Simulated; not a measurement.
**Energy of SrTiO3 along a shift of atoms along one path**

System: SrTiO3 (Amm2, 5 atoms in the cell).
Method: DFT PBE, scalar-relativistic, plane waves, PAW, no spin polarisation.

The 5 runs differ only in the geometry, by a shift of atoms along one path in a fixed cell. The shift s is measured from run 3: Sr1 moves along the Cartesian direction (0.00, 0.71, 0.71). The structure derives from an entry of the Crystallography Open Database.

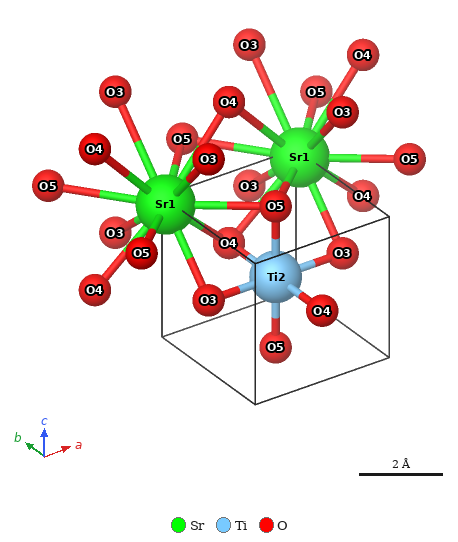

Figure 1. The structure of run 3 (ball-and-stick view of the cell of the calculation, seen at an oblique angle; bonded neighbours outside the cell are drawn too; atoms are numbered from 1 in the order of the input).

## Input of run 3
```yaml
crystal:
  lattice:
    - [3.9364035669, 0.0, 0.0]
    - [0.0, 3.9364035669, 0.0]
    - [0.0, 0.0, 3.9364035669]
  atoms:
    - { symbol: Sr, position: [0.0, -0.0404173564, -0.0404173564] }
    - { symbol: Ti, position: [0.5, 0.5, 0.5] }
    - { symbol: O, position: [0.0, 0.5, 0.5] }
    - { symbol: O, position: [0.5, 0.0, 0.5] }
    - { symbol: O, position: [0.5, 0.5, 0.0] }
basis:
  ecutwfc: 420
kpoints:
  mp_grid: { grid: [8, 8, 8] }
hamiltonian:
  xc: pbe
scf:
  occupations: { method: gaussian, width: 0.05 }
output:
  forces: true
  stress: true
  eigenvalues: true
```

Command:
```bash
dft run input.yaml --threads 1 --pin off --max-ram 2560MiB --backend cpu --events-out ev --progress --plain --runs-dir out
```

Run 4 differs from it as follows:
```diff
-    - { symbol: Sr, position: [0.0, -0.0404173564, -0.0404173564] }
+    - { symbol: Sr, position: [0.0, -0.0134724521, -0.0134724521] }
```

## Results, with one run withheld

```tsv
run	shift s of Sr1 (Å)	free energy per atom, from the lowest run given (meV)	pressure (GPa)	gap on the mesh (eV)	force along the path (eV/Å)
1	−0.1500	47.90	3.31	1.76	1.747
2	−0.0750	25.64	2.07	1.80	1.241
3	0.0000	10.13	1.14	1.82	0.842
4	0.1500	?	?	?	?
5	0.3750	0.00	0.51	1.83	−0.520
```

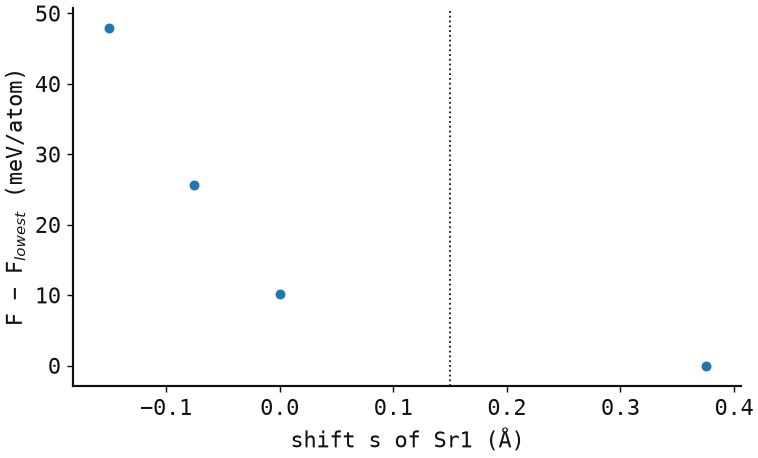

Figure 2. Free energy per atom of the runs given; the dotted line marks run 4.

Fit the runs given and predict run 4.

A quadratic polynomial in the coordinate, fitted to the 4 runs given, misses them by at most 0.63 meV per atom. With x = s − 0.0375, it reads F = 3.3194 − 155.42 x + 431.53 x² (meV per atom). At run 4 it gives −8.70 meV per atom, and the run itself gives −5.71. The slope of the fit gives a force −dF/ds of 0.292 eV/Å along the path (summed over the atoms that move), and the printed forces give 0.248 eV/Å. The fit has its minimum at s = 0.2176 Å. The gap on the mesh lies between 1.76 eV (run 1) and 1.84 eV (run 4); run 4 has 1.84 eV. These are gaps of this functional on this mesh, which can miss the band edges; they aren't the measured gap.

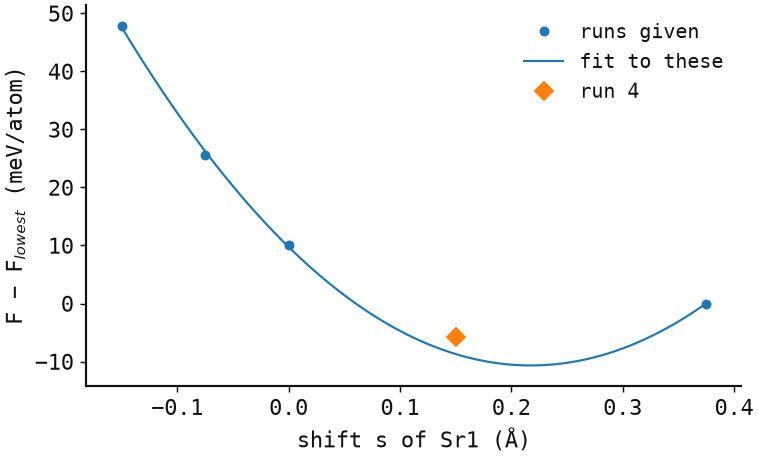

Figure 3. The fit and the withheld run.

## Output, shortened to warnings, some set-up lines, iterations and results (run 4)
```
Basis set: ecut = 420 eV, 1213 PW (Γ), exchange–correlation on 54×54×54 points (8 copies of the dense FFT grid, shifted against one another)
Symmetry: 4 space group operations
k-points: 105 of 512 (time reversal used)
Initial density: superposition of atomic densities (neutral atoms: chi_scale 0, normalization atom), corrected by the library's trained network
[...]
SCF iter   1: F=—  HF=-7754.476409 eV  |F-HF|=—  |Δ(HF+E_count)|=         —  Δρ=1.98e-3  dr2=1.51e-3  ethr=1.77e-3  ⟨swp⟩=7.4  Hψ=13802  notcnv=0
SCF iter   2: F=—  HF=-7754.478789 eV  |F-HF|=—  |Δ(HF+E_count)|=   2.38e-3  Δρ=9.11e-4  dr2=2.42e-4  ethr=3.77e-6  ⟨swp⟩=3.2  Hψ=5673  notcnv=0
SCF iter   3: F=—  HF=-7754.478914 eV  |F-HF|=—  |Δ(HF+E_count)|=   1.25e-4  Δρ=1.92e-4  dr2=1.94e-5  ethr=6.05e-7  ⟨swp⟩=2.4  Hψ=3520  notcnv=0
SCF iter   4: F=—  HF=-7754.478278 eV  |F-HF|=—  |Δ(HF+E_count)|=   6.36e-4  Δρ=6.40e-5  dr2=3.44e-6  ethr=4.84e-8  ⟨swp⟩=2.0  Hψ=4512  notcnv=0  defer=2
SCF iter   5: F=—  HF=-7754.478278 eV  |F-HF|=—  |Δ(HF+E_count)|=   3.38e-7  Δρ=2.21e-5  dr2=5.01e-7  ethr=8.59e-9  ⟨swp⟩=2.0  Hψ=2718  notcnv=0  defer=3
SCF iter   6: F=-7754.478278 eV  HF=-7754.478278 eV  |F-HF|=2.71e-8  |Δ(HF+E_count)|=   8.13e-8  Δρ=6.08e-6  dr2=4.02e-8  ethr=2.50e-10  ⟨swp⟩=9.0  Hψ=12667  notcnv=0
SCF 1 converged in 6 iterations: F = -7754.478278 eV  dr2 = 4.02e-8
SCF converged after 6 iterations
Free energy (F): -7754.478278 eV
Harris-Foulkes:  -7754.478278 eV  (|F-HF|=2.71e-8)
Internal energy: -7754.478278 eV  (E = F + TS)
E sigma→0 (E₀):  -7754.478278 eV
Fermi energy:    10.575531 eV
--- Per-component energies (eV) ---
  E_band       = -218.313293
  E_kinetic    = 1045.839439
  E_local      = -2416.258821  (includes V_loc(G=0)·N_el)
  E_nonlocal   = 347.848219
  E_hartree    = 844.850544
  E_xc         = -495.973438
  E_vxc        = -571.568164  (∫ρ·V_xc dr)
  E_paw        = -4213.390012  (= ΣΔE_a)
  E_vpaw       = -313.879294  (= ΣTr[D̂ρ^β])
  E_aug_tail   = 0.007471  (compensation charges beyond the density's cutoff)
  E_ewald      = -2867.401680
  E_smearing   = -0.000000  (= −TS)
  E_closure    = -0.000000  (closes the sum)
  Σ components = -7754.478278   (vs F -7754.478278, Δ=0.00e0)
--- Forces (eV/Å), atoms counted from 1 ---
  atom   1  Sr     0.00000000     0.17502468     0.17502468
  atom   2  Ti     0.00000000    -0.14969115    -0.14969115
  atom   3  O      0.00000000     0.01711563     0.01711563
  atom   4  O      0.00000000    -0.06105150     0.01857816
  atom   5  O      0.00000000     0.01857816    -0.06105150
  max |Σ_I F_I| component: 2.42e-5 eV/Å
--- Stress (GPa, compression-positive) ---
        0.139263       0.000000       0.000000
        0.000000       0.127376       0.136788
        0.000000       0.136788       0.127376
  P = ⅓ Tr σ = 0.1313 GPa (1.313 kbar)
```

Run times: 5 timed runs behind this (PBE single point; inputs of 5 atoms) took 14 to 17 s of wall time each (median 16 s), on one thread of Intel Xeon Platinum 8259CL (Skylake/Cascade Lake). The hosts were shared, and the program was a development build.
